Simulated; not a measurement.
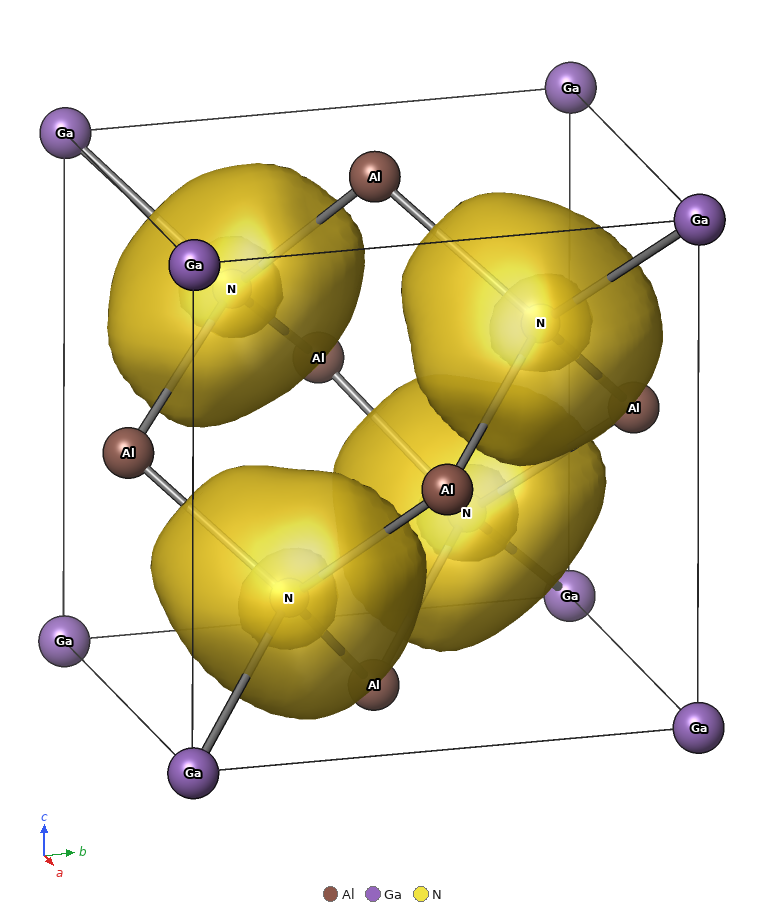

Figure. Al₃GaN₄. Isosurface of the electron localisation function at 0.65 (yellow), seen slightly off an axis. Only the valence region is drawn (cores and ρ < 0.01 e/Å³ removed). Sticks mark near contacts.

Space group P1; a structure from a database of computed crystals, not necessarily the ambient phase; changed on purpose from its base cell (all atoms moved at random (sigma 0.03 A a component), cell strained at random (sigma 0.01)); not relaxed (largest force 1.6 eV/Å).

Theory: DFT r2SCAN, scalar-relativistic, plane waves, PAW.

In a PAW calculation such maps are meaningful between the atoms, not at the nuclei.

```cif
data_structure
_symmetry_space_group_name_H-M 'P 1'
_symmetry_Int_Tables_number 1
_cell_length_a 4.3758
_cell_length_b 4.3803
_cell_length_c 4.4541
_cell_angle_alpha 88.338
_cell_angle_beta 89.516
_cell_angle_gamma 88.742
_cell_volume 85.31
loop_
_atom_site_label
_atom_site_type_symbol
_atom_site_fract_x
_atom_site_fract_y
_atom_site_fract_z
_atom_site_occupancy
Al1 Al 0.99561 0.50459 0.51050 1
Al2 Al 0.50298 0.99909 0.49977 1
Al3 Al 0.50052 0.48628 0.99917 1
Ga1 Ga 0.99616 0.00277 0.99719 1
N1 N 0.74383 0.75280 0.74980 1
N2 N 0.25620 0.26683 0.73503 1
N3 N 0.25642 0.73210 0.25278 1
N4 N 0.74828 0.25554 0.25577 1
```

What do the ELF domains correspond to?

Answer. The surface consists of four regions on N in which the atom's valence shell and bonds are merged, counted in one cell of 8 atoms. Regions shared between cells count once.

Values along some short contacts:
Al–N (1.81 Å): the ELF peaks at about 0.90 between the atoms: a polar covalent bond. Ga–N (1.93 Å): the ELF peaks at about 0.85 in the valence shell of N, 0.7 Å from its nucleus, and is about 0.45 at the midpoint.

Cost: the r2SCAN single point behind this (8 atoms in its input) took 63 s (wall time) on 2 threads of Intel Xeon at 2.5 GHz (Skylake/Cascade Lake), with a peak memory of 0.67 GiB. The command was `dft run input.yaml --threads 2 --pin off --max-ram 5120MiB --backend cpu --events-out ev --progress --plain --runs-dir out`. The host was shared, so the time is rough. The program was a development build.
